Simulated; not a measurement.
## Electronic structure of GdSF in real space

Input file:

```
crystal:
  lattice:
    - [3.835047594, 0.0, 0.0]
    - [0.0, 3.835047594, 0.0]
    - [0.0, 0.0, 6.8612339133]
  atoms:
    - { symbol: Gd, position: [0.5, 0.0, 0.2286341278], spin: 7.61 }
    - { symbol: Gd, position: [0.0, 0.5, 0.7713658722], spin: 7.61 }
    - { symbol: S, position: [0.5, 0.0, 0.6466153166] }
    - { symbol: S, position: [0.0, 0.5, 0.3533846834] }
    - { symbol: F, position: [0.0, 0.0, 0.0] }
    - { symbol: F, position: [0.5, 0.5, 0.0] }
basis:
  ecutwfc: 500
  ecutrho_ratio: 4
kpoints:
  mp_grid: { grid: [6, 6, 4] }
  band_path:
    path:
      - [[0.0, 0.0, 0.0], [0.0, 0.5, 0.0], [0.5, 0.5, 0.0], [0.0, 0.0, 0.0], [0.0, 0.0, 0.5], [0.0, 0.5, 0.5], [0.5, 0.5, 0.5], [0.0, 0.0, 0.5]]
      - [[0.0, 0.5, 0.0], [0.0, 0.5, 0.5]]
      - [[0.5, 0.5, 0.0], [0.5, 0.5, 0.5]]
    npoints: 14
hamiltonian:
  xc: r2scan
scf:
  occupations: { method: gaussian, width: 0.05 }
  n_extra_bands: 31
output:
  forces: true
  stress: true
  eigenvalues: true
  populations: true
  hubbard: { sites: [{ species: Gd, l: f }] }
  dos: { projected: true, de: 0.02, nscf_kmesh: { grid: [9, 9, 6] } }
  bader: true
  write_density: true
  write_potential: true
  elf: true
  volumetric_format: npy
magnetization:
  spin_polarized: true
checkpoint:
  read: start.run
  write: ck
  compress: false
  write_wavefunctions: false
  write_every: 100000
```

Launched as:

```sh
dft run input.yaml --threads 4 --pin off --max-ram 8192MiB --backend cpu --events-out ev --progress --plain --runs-dir out
```

Below, planes, directions and counts refer to the conventional cell (a = 3.84 Å, b = 3.84 Å, c = 6.86 Å, α = 90.00°, β = 90.00°, γ = 90.00°).

Space group P4/nmm; started from the GdSF prototype; spin-polarised.

All numbers below come from an electronic-structure code, DFT r2SCAN, scalar-relativistic, plane waves, PAW.

The density is the valence pseudo-density of a PAW calculation; it isn't the true density close to the nuclei.

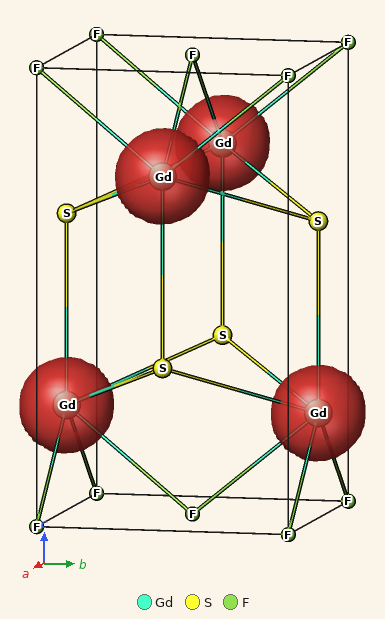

Figure 1. Isosurface of the magnetisation density (up minus down) at +1 e/Å³ (red), seen slightly off an axis. Sticks mark near contacts.

> Which atoms carry the moments, and with what signs?

The largest spin moments sit on Gd: +6.9 μB (×2) in one cell of 6 atoms: parallel moments (a ferromagnetic arrangement) in this solution. The cell of the calculation (6 atoms) carries 14.0 μB of net spin moment.

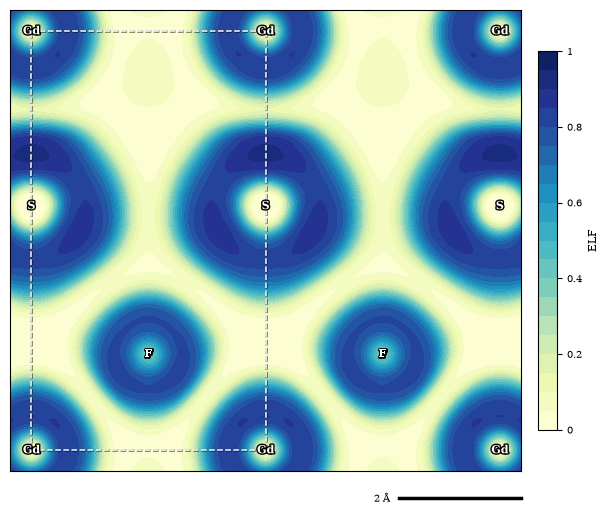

Figure 2. ELF on the (100) plane of the conventional cell.

> What does the map show?

The section cuts through Gd, S and F sites.
Gd–F (2.48 Å): the ELF is about 0.10 at the midpoint; no localised pair shows between them.
Gd–S (2.87 Å): the ELF peaks at about 0.90 in the valence shell of S, 0.9 Å from its nucleus, and drops to about 0.15 between the two atoms; no shared electron pair shows on this line.
The features right at Gd lie inside the PAW spheres, where the map follows smoothed inner orbitals and isn't to be read closely.

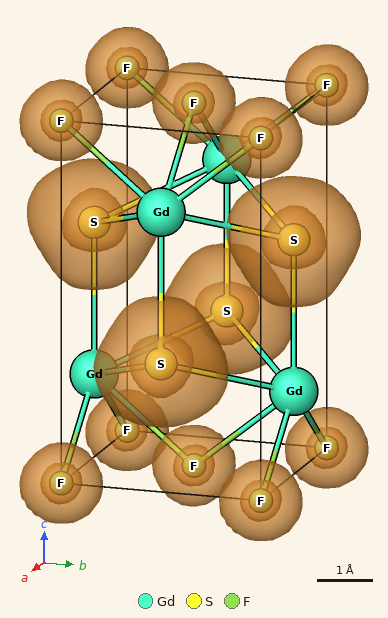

Figure 3. Isosurface of the ELF at 0.75 (orange), seen slightly off an axis. Only the valence region is drawn (cores and ρ < 0.01 e/Å³ removed). Sticks mark near contacts.

> Identify the bonds, lone pairs and shells in this picture.

The surface consists of two regions wrapped around F (the valence shell of each) and two regions wrapped around S (the valence shell of each), counted in one cell of 6 atoms. Regions shared between cells count once. Along the contacts the grid gives the following. Gd–S (2.84 Å): the ELF peaks at about 0.90 in the valence shell of S, 0.9 Å from its nucleus, and drops to about 0.15 between the two atoms: no shared electron pair shows on this line.

> How much charge does the calculation move between the atoms?

Electrons move from Gd towards S and F. Bader charges: Gd +2.09, S −1.26 and F −0.83 e.

> Metal or insulator at this level of theory?

It is gapped, with a Kohn–Sham gap of 1.4 eV at the computed k-points (the band edges may lie off the mesh, which would make the gap smaller).

The run behind this (6 atoms in its input, 2 SCF iterations) took 41 s of wall time on 4 threads of Intel Xeon Platinum 8488C (Sapphire Rapids), with a peak memory of 1.3 GiB. The host was shared, so the time is rough. The program was a development build.
